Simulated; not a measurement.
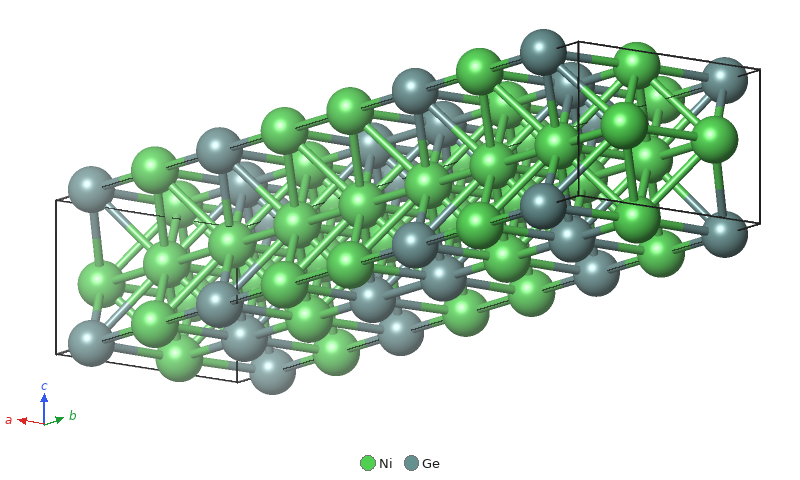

The image is a ball-and-stick drawing of a crystal, viewed from a general direction. The edges of the conventional unit cell are marked.

- It has the composition Ni₃Ge.
- The symmetry is that of Cmmm (No. 65), on a base-centred orthorhombic lattice.
- Counting shared atoms by their share gives 24 Ni, 8 Ge, or 32 atoms.
- The coordination, counted out to bonding distance, is Ni 12 and Ge 12.

The structure was taken from a structure based on an entry of the Materials Project. The geometry is the end of a relaxation with DFT PBE, scalar-relativistic, plane waves, PAW.

Time and hardware: the PBE cell relaxation behind this (32 atoms in its input) took 22 min (wall time) on 4 threads of Arm Neoverse V2, with a peak memory of 6 GiB. The host was shared with other jobs. The program was a development build.
